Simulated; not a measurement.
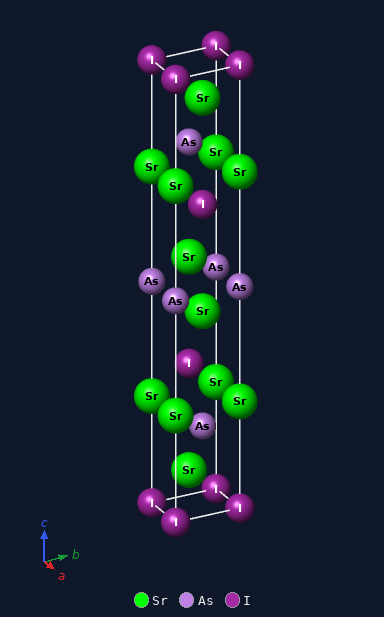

Spheres-only representation of a periodic structure, projected slightly off an axis. Thin lines show the conventional unit cell, with boundary atoms drawn in all their periodic places.

Size of the cell: a = 4.73 Å, b = 4.73 Å, c = 23.63 Å, α = 90.00°, β = 90.00°, γ = 120.00°.

What is the formula unit?

Answer. Sr2AsI. The cell holds 6 Sr, 3 As, 3 I, counting shared atoms by their share.

What are the crystal system and the lattice centring?

Answer. Rhombohedral (trigonal R) lattice; the crystal system is trigonal.

Give the space group.

Answer. R-3m (No. 166), with Sr on 6c, As on 3b and I on 3a.

Its origin is a structure as deposited in the Crystallography Open Database, with elements exchanged, so it need not be a known form of the compound. The cell was then strained or its atoms displaced on purpose. A calculation with the program used it as input.

At this level of theory the cell isn't at rest (force components up to 1.3 eV/Å), so its distances can differ from those at equilibrium, the more so the softer the solid.

Cost: the PBE single point behind this (4 atoms in its input) took 56 s of wall time on one thread (processor not recorded). The program was a development build.
